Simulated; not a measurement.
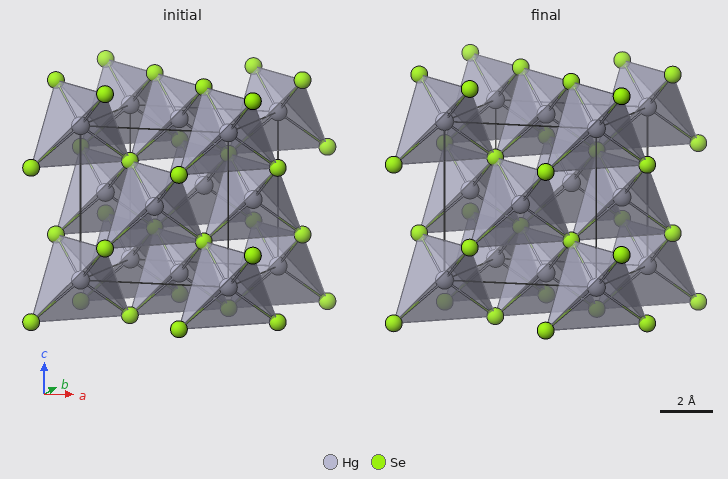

The structure of solid HgSe (set up in F-43m) before (left) and after (right) a relaxation, at one scale.

A polyhedral model of the conventional cell (4 times the calculation's cell), seen slightly off an axis. Lengths and directions refer to the drawn axes.

Case: cell and atoms relaxed from 0.97 times the given volume, LAPW in place of PAW files.

The calculation used an electronic-structure code, DFT, r2SCAN, all-electron LAPW, scalar-relativistic. (plane-wave cutoff 307.7 eV; k-point mesh 7 × 7 × 7; occupations fermi dirac; smearing width 0.02 eV; no spin polarisation; potentials kind: all_electron, lapw: { basis_error: 0.001; cell and atoms relaxed; force threshold 0.005 eV/Å; at most 80 steps)

Q: Summarise the run.

A: Over 3 accepted moves (4 points after the start) the energy falls by 68.0 meV per cell of the calculation. All forces vanish by symmetry, so only the cell relaxes. The pressure goes from 5.06 to 0.01 GPa. At 1 point the geometry stayed and the basis and grid were re-selected for the new cell (energy shift of less than 0.05 meV per cell of the calculation at most each time). No atom moves by more than 0.005 Å relative to the cell. Cell: a = b = c 6.017 → 6.184 Å (+2.8 %). Volume +8.6 %. Near-neighbour distances that change, for instance: Hg–Se 2.605 → 2.678 Å. The space group stays F-43m (No. 216). Cost: 33 s on 1 thread of AMD EPYC 9R45 (Zen 5) (shared host), peak memory 0.49 GiB.
